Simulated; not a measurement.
# TaS2: energy over volume and cell shape, part 3 of 3

How does the energy of TaS2 (P6_3/mmc, No. 194; 6 atoms in the cell) change over two coordinates at once? A grid of runs gives the map.

DFT PBE+D3(BJ), scalar-relativistic, plane waves, PAW. The steps go on from the part before.

**4. Reference cell**

The input, input.yaml:

```yaml
crystal:
  lattice:
    - [3.3003542355, 0.0, 0.0]
    - [-1.6501771177, 2.8581906094, 0.0]
    - [0.0, 0.0, 11.7398491131]
  atoms:
    - { symbol: Ta, position: [0.0, 0.0, 0.25] }
    - { symbol: Ta, position: [0.0, 0.0, 0.75] }
    - { symbol: S, position: [0.3333333333, 0.6666666667, 0.1165932393] }
    - { symbol: S, position: [0.6666666667, 0.3333333333, 0.6165932393] }
    - { symbol: S, position: [0.3333333333, 0.6666666667, 0.3834067607] }
    - { symbol: S, position: [0.6666666667, 0.3333333333, 0.8834067607] }
basis:
  ecutwfc: 420
kpoints:
  mp_grid: { grid: [15, 15, 4] }
hamiltonian:
  xc: pbe
  dispersion: d3bj
scf:
  occupations: { method: gaussian, width: 0.15 }
output:
  forces: true
  stress: true
  eigenvalues: true
  write_density: true
  write_potential: true
  elf: true
  volumetric_format: npy
```

Command:

```
dft run input.yaml --threads 4 --pin off --max-ram 8192MiB --backend cpu --events-out ev --progress --plain --runs-dir out
```

Standard output, cut to the lines that bear on the results:

```text
Warning: RAYON_NUM_THREADS=4 ignored (pool sized by the plan → 4); use --threads N
[...]
Pseudopotentials: kind: paw
Pseudopotential: Ta, paw, valence charge 13, recommended cutoff 420 eV (normal), Ta.paw
Pseudopotential: S, paw, valence charge 6, recommended cutoff 420 eV (normal), S.paw
Functional definition: PBE
[...]
Crystal: 6 atoms, lattice volume = 110.742 Å³
[...]
  atom   3  S      0.00000000    -0.00000000     0.00038973
  atom   4  S     -0.00000000     0.00000000     0.00038973
  atom   5  S      0.00000000    -0.00000000    -0.00038973
  atom   6  S     -0.00000000     0.00000000    -0.00038973
[...]
--- Stress (GPa, compression-positive) ---
        0.038128       0.000000       0.000000
       -0.000000       0.038128       0.000000
        0.000000       0.000000      -0.020115
  P = ⅓ Tr σ = 0.0187 GPa (0.187 kbar)
--- Band table (eV; the first three rows and the last of 81) ---
[...]
```

Wall time 17 s (4 threads of Intel Xeon at 2.50GHz (Skylake/Cascade Lake), shared host); peak memory 0.57 GiB.

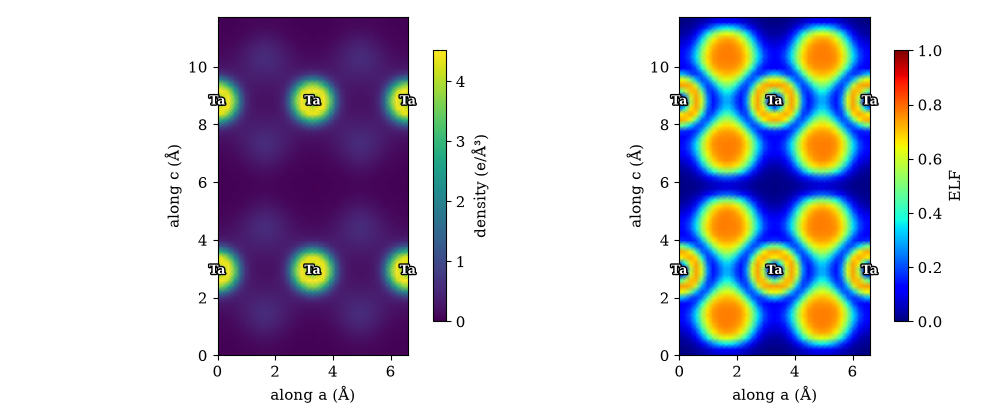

Density (left) and ELF (right) in a lattice plane of the grid's cell (edges 3.30 and 11.74 Å, at 0.000 of the third edge), which holds Ta. Only atoms in the plane are labelled. Both are smooth fields of the valence electrons: close to the nuclei they are not physical.

Outside the cores ELF peaks at 0.94 beside S, off the lines to its neighbours, 0.9 Å from S; 0.87 on the S–Ta line, 0.8 Å from S; 0.87 in the shell around S, 0.8 Å from S.

**5. Plan of the scan**

The energy is mapped over volume and the cell's shape.

The axes are (1) volume per atom: 7 values from 16.24 to 20.67 Å³; (2) c/a of the conventional cell: 7 values from 3.153 to 4.013.

Nothing else is relaxed (fractional coordinates fixed). Energies count from the relaxed crystal. Points are written as (first, second).

Of the runs on the grid, 8 are shown in the steps below; the others differ only in the two coordinates.

**6. Point (19.20 Å³, 3.703)**

Changes to input.yaml since step 4:

```diff
@@ -2,5 +2,5 @@
   lattice:
-    - [3.3003542355, 0.0, 0.0]
-    - [-1.6501771177, 2.8581906094, 0.0]
-    - [0.0, 0.0, 11.7398491131]
+    - [3.2992736692, 0.0, 0.0]
+    - [-1.6496368346, 2.8572548115, 0.0]
+    - [0.0, 0.0, 12.2172103969]
   atoms:
@@ -25,5 +25 @@
   eigenvalues: true
-  write_density: true
-  write_potential: true
-  elf: true
-  volumetric_format: npy
```

Command:

```
dft run input.yaml --threads 4 --pin off --max-ram 8192MiB --backend cpu --events-out ev --progress --plain --runs-dir out
```

Standard output, cut to the lines that bear on the results:

```text
Warning: RAYON_NUM_THREADS=4 ignored (pool sized by the plan → 4); use --threads N
[...]
[... 4 set-up lines as earlier in the session ...]
[...]
Crystal: 6 atoms, lattice volume = 115.170 Å³
[...]
  atom   3  S      0.00000000    -0.00000000     0.98547165
  atom   4  S      0.00000000     0.00000000     0.98547165
  atom   5  S      0.00000000    -0.00000000    -0.98547165
  atom   6  S      0.00000000     0.00000000    -0.98547165
[...]
--- Stress (GPa, compression-positive) ---
       -2.803505       0.000000       0.000000
        0.000000      -2.803505       0.000000
        0.000000       0.000000     -10.045774
  P = ⅓ Tr σ = -5.2176 GPa (-52.176 kbar)
--- Band table (eV; the first three rows and the last of 81) ---
[...]
```

Wall time 15 s (4 threads of Intel Xeon at 2.50GHz (Skylake/Cascade Lake), shared host); peak memory 0.58 GiB.

Energy on the map's scale: 24 meV/atom.

**7. Grid point (16.24 Å³, 3.703)**

Changes to input.yaml since step 6:

```diff
@@ -2,5 +2,5 @@
   lattice:
-    - [3.2992736692, 0.0, 0.0]
-    - [-1.6496368346, 2.8572548115, 0.0]
-    - [0.0, 0.0, 12.2172103969]
+    - [3.1205810791, 0.0, 0.0]
+    - [-1.5602905395, 2.7025024891, 0.0]
+    - [0.0, 0.0, 11.5555117361]
   atoms:
```

Command:

```
dft run input.yaml --threads 4 --pin off --max-ram 8192MiB --backend cpu --events-out ev --progress --plain --runs-dir out
```

Standard output, cut to the lines that bear on the results:

```text
[...]
SCF converged after 7 iterations
Free energy (F): -23480.610208 eV
[...]
E sigma→0 (E₀):  -23480.586861 eV
Entropy (-TS):   -0.046693 eV (-7.782 meV/atom)
Fermi energy:    12.387948 eV
[...]
--- Forces (eV/Å), atoms counted from 1 ---
  atom   1  Ta     0.00000000    -0.00000000     0.00000000
  atom   2  Ta     0.00000000     0.00000000    -0.00000000
  atom   3  S      0.00000000    -0.00000000    -1.81307482
  atom   4  S     -0.00000000     0.00000000    -1.81307482
  atom   5  S      0.00000000    -0.00000000     1.81307482
  atom   6  S     -0.00000000     0.00000000     1.81307482
[...]
--- Stress (GPa, compression-positive) ---
       25.543329       0.000000       0.000000
        0.000000      25.543329      -0.000000
        0.000000      -0.000000      18.325679
  P = ⅓ Tr σ = 23.1374 GPa (231.374 kbar)
--- Band table (eV; the first three rows and the last of 81) ---
[...]
```

Run time: 13 s. Hardware: 4 threads of Intel Xeon at 2.50GHz (Skylake/Cascade Lake), shared host; peak memory 0.54 GiB.

That is 154 meV/atom from the zero.

**8. Grid point (16.24 Å³, 4.013)**

Changes to input.yaml since step 7:

```diff
@@ -2,5 +2,5 @@
   lattice:
-    - [3.1205810791, 0.0, 0.0]
-    - [-1.5602905395, 2.7025024891, 0.0]
-    - [0.0, 0.0, 11.5555117361]
+    - [3.0380644888, 0.0, 0.0]
+    - [-1.5190322444, 2.6310410257, 0.0]
+    - [0.0, 0.0, 12.1917527937]
   atoms:
```

Command:

```
dft run input.yaml --threads 4 --pin off --max-ram 8192MiB --backend cpu --events-out ev --progress --plain --runs-dir out
```

Standard output, cut to the lines that bear on the results:

```text
Warning: RAYON_NUM_THREADS=4 ignored (pool sized by the plan → 4); use --threads N
[...]
[... 4 set-up lines as earlier in the session ...]
[...]
Crystal: 6 atoms, lattice volume = 97.452 Å³
[...]
  atom   3  S      0.00000000    -0.00000000    -0.82265983
  atom   4  S     -0.00000000     0.00000000    -0.82265983
  atom   5  S      0.00000000    -0.00000000     0.82265983
  atom   6  S     -0.00000000     0.00000000     0.82265983
[...]
--- Stress (GPa, compression-positive) ---
       30.574788       0.000000       0.000000
        0.000000      30.574788      -0.000000
        0.000000      -0.000000       6.368473
  P = ⅓ Tr σ = 22.5060 GPa (225.060 kbar)
--- Band table (eV; the first three rows and the last of 81) ---
[...]
```

Run time: 14 s. Hardware: 4 threads of Intel Xeon at 2.50GHz (Skylake/Cascade Lake), shared host; peak memory 0.55 GiB.

Energy on the map's scale: 238 meV/atom.

**9. The run at (19.20 Å³, 4.013)**

Changes to input.yaml since step 8:

```diff
@@ -2,5 +2,5 @@
   lattice:
-    - [3.0380644888, 0.0, 0.0]
-    - [-1.5190322444, 2.6310410257, 0.0]
-    - [0.0, 0.0, 12.1917527937]
+    - [3.2120319642, 0.0, 0.0]
+    - [-1.6060159821, 2.7817012788, 0.0]
+    - [0.0, 0.0, 12.8898842725]
   atoms:
```

Command:

```
dft run input.yaml --threads 4 --pin off --max-ram 8192MiB --backend cpu --events-out ev --progress --plain --runs-dir out
```

Standard output, cut to the lines that bear on the results:

```text
Warning: RAYON_NUM_THREADS=4 ignored (pool sized by the plan → 4); use --threads N
[...]
[... 4 set-up lines as earlier in the session ...]
[...]
Crystal: 6 atoms, lattice volume = 115.170 Å³
[...]
  atom   3  S      0.00000000    -0.00000000     1.80281536
  atom   4  S      0.00000000     0.00000000     1.80281536
  atom   5  S      0.00000000    -0.00000000    -1.80281536
  atom   6  S      0.00000000     0.00000000    -1.80281536
[...]
--- Stress (GPa, compression-positive) ---
        1.658479      -0.000000       0.000000
       -0.000000       1.658479       0.000000
        0.000000       0.000000     -19.723942
  P = ⅓ Tr σ = -5.4690 GPa (-54.690 kbar)
--- Band table (eV; the first three rows and the last of 81) ---
[...]
```

It took 14 s on 4 threads of Intel Xeon at 2.50GHz (Skylake/Cascade Lake), shared host; peak memory 0.58 GiB.

Energy on the map's scale: 116 meV/atom.

**10. Changed: ecutwfc 700 eV, n_extra_bands 16, preconditioner resta**

Changes to input.yaml since step 9:

```diff
@@ -13,3 +13,3 @@
 basis:
-  ecutwfc: 420
+  ecutwfc: "700 eV"
 kpoints:
@@ -21,5 +21,7 @@
   occupations: { method: gaussian, width: 0.15 }
+  n_extra_bands: 16
+  mixing: { preconditioner: resta }
 output:
   forces: true
+  eigenvalues: true
   stress: true
-  eigenvalues: true
```

Command:

```
dft run input.yaml --threads 4 --pin off --max-ram 8192MiB --backend cpu --events-out ev --progress --plain --runs-dir out
```

Standard output, cut to the lines that bear on the results:

```text
Warning: RAYON_NUM_THREADS=4 ignored (pool sized by the plan → 4); use --threads N
scf.n_extra_bands = 16 over 25 filled bands (N_el = 50.0): the run solves 41 bands
[...]
[... 4 set-up lines as earlier in the session ...]
[...]
Crystal: 6 atoms, lattice volume = 115.170 Å³
[...]
  atom   3  S     -0.00000000     0.00000000     1.80305356
  atom   4  S      0.00000000    -0.00000000     1.80305356
  atom   5  S     -0.00000000    -0.00000000    -1.80305356
  atom   6  S     -0.00000000     0.00000000    -1.80305356
[...]
--- Stress (GPa, compression-positive) ---
        1.654800      -0.000000       0.000000
        0.000000       1.654800       0.000000
        0.000000       0.000000     -19.727583
  P = ⅓ Tr σ = -5.4727 GPa (-54.727 kbar)
--- Band table (eV; the first three rows and the last of 81) ---
[...]
```

Wall time 29 s (4 threads of Intel Xeon at 2.50GHz (Skylake/Cascade Lake), shared host); peak memory 0.98 GiB.

```csv
run,ending,energy change,pressure (GPa),gap (eV),force (eV/Å),cycles,time
step 9,converged,0,-5.5,0.00,1.80,7,14 s
variant,converged,-0.5 meV/atom,-5.5,0.00,1.80,7,29 s
```

Changing the cutoff, band count and mixing moves the energy by -0.5 meV/atom. More plane waves (700 against 420 eV) lower the energy, so the reference carries about that much basis error. Cost: 29 s against 14 s.

**11. The run at (16.98 Å³, 3.703)**

Changes to input.yaml since step 9:

```diff
@@ -2,5 +2,5 @@
   lattice:
-    - [3.2120319642, 0.0, 0.0]
-    - [-1.6060159821, 2.7817012788, 0.0]
-    - [0.0, 0.0, 12.8898842725]
+    - [3.1672090002, 0.0, 0.0]
+    - [-1.5836045001, 2.7428834533, 0.0]
+    - [0.0, 0.0, 11.7281749277]
   atoms:
```

Command:

```
dft run input.yaml --threads 4 --pin off --max-ram 8192MiB --backend cpu --events-out ev --progress --plain --runs-dir out
```

Standard output, cut to the lines that bear on the results:

```text
[...]
SCF converged after 7 iterations
Free energy (F): -23481.115921 eV
[...]
E sigma→0 (E₀):  -23481.092226 eV
Entropy (-TS):   -0.047391 eV (-7.898 meV/atom)
Fermi energy:    11.653028 eV
[...]
--- Forces (eV/Å), atoms counted from 1 ---
  atom   1  Ta     0.00000000    -0.00000000     0.00000000
  atom   2  Ta     0.00000000     0.00000000    -0.00000000
  atom   3  S      0.00000000    -0.00000000    -0.93836215
  atom   4  S      0.00000000     0.00000000    -0.93836215
  atom   5  S      0.00000000    -0.00000000     0.93836215
  atom   6  S      0.00000000     0.00000000     0.93836215
[...]
--- Stress (GPa, compression-positive) ---
       16.153871       0.000000       0.000000
        0.000000      16.153871       0.000000
        0.000000       0.000000       8.881489
  P = ⅓ Tr σ = 13.7297 GPa (137.297 kbar)
--- Band table (eV; the first three rows and the last of 81) ---
[...]
```

It took 12 s on 4 threads of Intel Xeon at 2.50GHz (Skylake/Cascade Lake), shared host; peak memory 0.55 GiB.

Energy on the map's scale: 69 meV/atom.

**12. The run at (18.46 Å³, 4.013)**

Changes to input.yaml since step 11:

```diff
@@ -2,5 +2,5 @@
   lattice:
-    - [3.1672090002, 0.0, 0.0]
-    - [-1.5836045001, 2.7428834533, 0.0]
-    - [0.0, 0.0, 11.7281749277]
+    - [3.1703325722, 0.0, 0.0]
+    - [-1.5851662861, 2.745588546, 0.0]
+    - [0.0, 0.0, 12.7225446122]
   atoms:
```

Command:

```
dft run input.yaml --threads 4 --pin off --max-ram 8192MiB --backend cpu --events-out ev --progress --plain --runs-dir out
```

Standard output, cut to the lines that bear on the results:

```text
Warning: RAYON_NUM_THREADS=4 ignored (pool sized by the plan → 4); use --threads N
[...]
[... 4 set-up lines as earlier in the session ...]
[...]
Crystal: 6 atoms, lattice volume = 110.742 Å³
[...]
  atom   3  S      0.00000000    -0.00000000     1.29546909
  atom   4  S     -0.00000000     0.00000000     1.29546909
  atom   5  S     -0.00000000    -0.00000000    -1.29546909
  atom   6  S     -0.00000000     0.00000000    -1.29546909
[...]
--- Stress (GPa, compression-positive) ---
        6.880551       0.000000       0.000000
        0.000000       6.880551      -0.000000
        0.000000      -0.000000     -15.224639
  P = ⅓ Tr σ = -0.4878 GPa (-4.878 kbar)
--- Band table (eV; the first three rows and the last of 81) ---
[...]
```

Wall time 12 s (4 threads of Intel Xeon at 2.50GHz (Skylake/Cascade Lake), shared host); peak memory 0.58 GiB.

On the map this point reads 102 meV/atom.

**13. Point (18.46 Å³, 3.703)**

Changes to input.yaml since step 12:

```diff
@@ -2,5 +2,5 @@
   lattice:
-    - [3.1703325722, 0.0, 0.0]
-    - [-1.5851662861, 2.745588546, 0.0]
-    - [0.0, 0.0, 12.7225446122]
+    - [3.2564416838, 0.0, 0.0]
+    - [-1.6282208419, 2.8201612241, 0.0]
+    - [0.0, 0.0, 12.058603555]
   atoms:
```

Command:

```
dft run input.yaml --threads 4 --pin off --max-ram 8192MiB --backend cpu --events-out ev --progress --plain --runs-dir out
```

Standard output, cut to the lines that bear on the results:

```text
[...]
SCF converged after 6 iterations
Free energy (F): -23481.464908 eV
[...]
E sigma→0 (E₀):  -23481.439558 eV
Entropy (-TS):   -0.050699 eV (-8.450 meV/atom)
Fermi energy:    10.360250 eV
[...]
--- Forces (eV/Å), atoms counted from 1 ---
  atom   1  Ta     0.00000000     0.00000000     0.00000000
  atom   2  Ta     0.00000000    -0.00000000     0.00000000
  atom   3  S      0.00000000     0.00000000     0.44154131
  atom   4  S     -0.00000000    -0.00000000     0.44154131
  atom   5  S      0.00000000     0.00000000    -0.44154131
  atom   6  S     -0.00000000    -0.00000000    -0.44154131
[...]
--- Stress (GPa, compression-positive) ---
        2.275236       0.000000       0.000000
        0.000000       2.275236      -0.000000
        0.000000       0.000000      -5.011118
  P = ⅓ Tr σ = -0.1535 GPa (-1.535 kbar)
--- Band table (eV; the first three rows and the last of 81) ---
[...]
```

It took 11 s on 4 threads of Intel Xeon at 2.50GHz (Skylake/Cascade Lake), shared host; peak memory 0.57 GiB.

On the map this point reads 11 meV/atom.

**14. Grid point (18.46 Å³, 3.282)**

Changes to input.yaml since step 13:

```diff
@@ -2,5 +2,5 @@
   lattice:
-    - [3.2564416838, 0.0, 0.0]
-    - [-1.6282208419, 2.8201612241, 0.0]
-    - [0.0, 0.0, 12.058603555]
+    - [3.3899818627, 0.0, 0.0]
+    - [-1.6949909313, 2.9358104114, 0.0]
+    - [0.0, 0.0, 11.127276466]
   atoms:
```

Command:

```
dft run input.yaml --threads 4 --pin off --max-ram 8192MiB --backend cpu --events-out ev --progress --plain --runs-dir out
```

Standard output, cut to the lines that bear on the results:

```text
[...]
SCF converged after 6 iterations
Free energy (F): -23481.293055 eV
[...]
E sigma→0 (E₀):  -23481.264315 eV
Entropy (-TS):   -0.057480 eV (-9.580 meV/atom)
Fermi energy:    10.504957 eV
[...]
--- Forces (eV/Å), atoms counted from 1 ---
  atom   1  Ta    -0.00000000    -0.00000000     0.00000000
  atom   2  Ta     0.00000000     0.00000000    -0.00000000
  atom   3  S     -0.00000000     0.00000000    -0.80761937
  atom   4  S      0.00000000    -0.00000000    -0.80761937
  atom   5  S      0.00000000     0.00000000     0.80761937
  atom   6  S      0.00000000    -0.00000000     0.80761937
[...]
--- Stress (GPa, compression-positive) ---
       -3.908797       0.000000       0.000000
       -0.000000      -3.908797      -0.000000
        0.000000      -0.000000       8.672544
  P = ⅓ Tr σ = 0.2850 GPa (2.850 kbar)
--- Band table (eV; the first three rows and the last of 81) ---
[...]
```

Run time: 13 s. Hardware: 4 threads of Intel Xeon at 2.50GHz (Skylake/Cascade Lake), shared host; peak memory 0.56 GiB.

Energy on the map's scale: 40 meV/atom.

**15. Energy over the grid**

49 points were computed. Energies in meV/atom, from the relaxed crystal:

```tsv
c/a of the conventional cell ↓, volume per atom (Å³) →	16.24	16.98	17.72	18.46	19.20	19.93	20.67
4.013	238	156	113	102	116	151	203
3.855	184	101	57	45	59	93	145
3.703	154	69	24	11	24	58	109
3.557	145	60	14	0	12	45	95
3.417	156	71	25	10	21	54	103
3.282	187	101	55	40	50	82	130
3.153	231	147	101	86	97	128	176
```

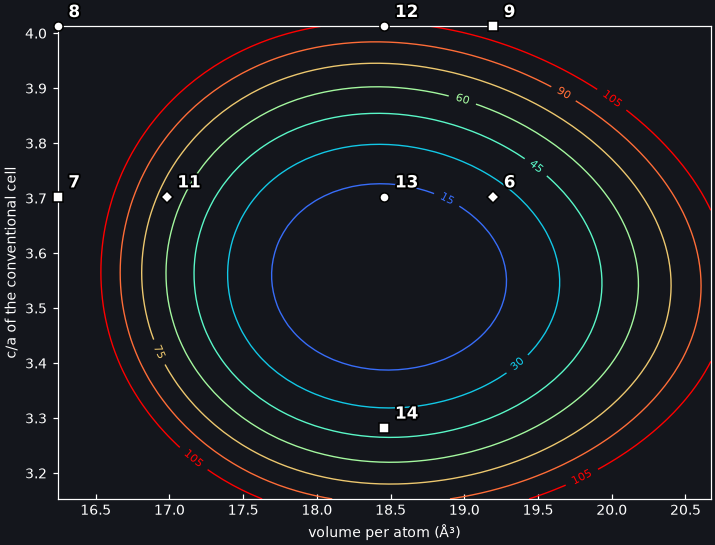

The map; numbers mark the steps of this session that print a point's run. The picture shows contour lines labelled in meV/atom.

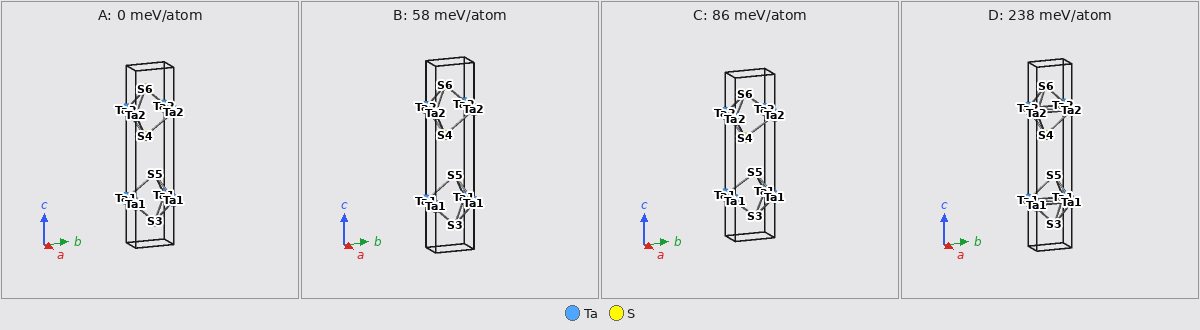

Structures on the grid, at one scale: A at (18.46 Å³, 3.557); B at (19.93 Å³, 3.703); C at (18.46 Å³, 3.153); D at (16.24 Å³, 4.013).

The largest force on an atom (eV/Å) at each point:

```csv
"c/a of the conventional cell ↓, volume per atom (Å³) →",16.24,16.98,17.72,18.46,19.20,19.93,20.67
4.013,0.82,0.00,0.70,1.29,1.80,2.24,2.60
3.855,1.34,0.48,0.25,0.87,1.41,1.86,2.24
3.703,1.81,0.94,0.19,0.44,0.98,1.45,1.85
3.557,2.28,1.40,0.65,0.00,0.56,1.04,1.45
3.417,2.71,1.83,1.07,0.42,0.14,0.63,1.05
3.282,3.06,2.20,1.46,0.81,0.24,0.25,0.67
3.153,3.28,2.46,1.74,1.12,0.57,0.10,0.32
```

**16. What came out**

What follows sums up all 3 parts. Changes of volume or cell count from the first structure of part 1.

```
                                                                                 quantity                                                                             value
                                                                             relaxed cell       a = 3.300 Å, b = 3.300 Å, c = 11.740 Å, α = 90.00°, β = 90.00°, γ = 120.00°
                                                                     space group (0.01 Å)                                                                P6_3/mmc (No. 194)
                                                                                   volume                                                                     18.46 Å³/atom
                                                                             lowest point                                                     (18.46 Å³, 3.557), 0 meV/atom
                                                                   highest computed point                                  (16.24 Å³, 4.013), 238 meV/atom above the lowest
                                                          largest force on an atom (eV/Å)  0.00 at (18.46 Å³, 3.557) to 3.28 at (16.24 Å³, 3.153); 0.00 at the lowest point
                                                                      time for all points                                                  11 min on 4 threads, shared host
step 10, run with ecutwfc 700 eV, n_extra_bands 16, preconditioner resta (against step 9)                                                                     -0.5 meV/atom
```

The relaxed volume is 3.8 % smaller than at the start. The shape changed too: the edges of the input's cell moved by -0.4, -0.4, -3.0 %. A measured lattice constant a of TaS2 is 3.315 Å (a printed reference work, data compilation); the calculated 3.300 Å misses it by -0.4 %. That is the cell relaxed with PBE+D3(BJ), without thermal expansion or zero-point motion. The lowest computed point is at (18.46 Å³, 3.557), which is the relaxed crystal itself. No other kind of well shows on this grid. The highest computed point, (16.24 Å³, 4.013), lies 238 meV/atom above the lowest. Round the minimum the two coordinates are nearly uncoupled. A rigid map gives upper bounds: relaxing the other coordinates can only lower a point. The runs treat Ta without spin-orbit coupling.
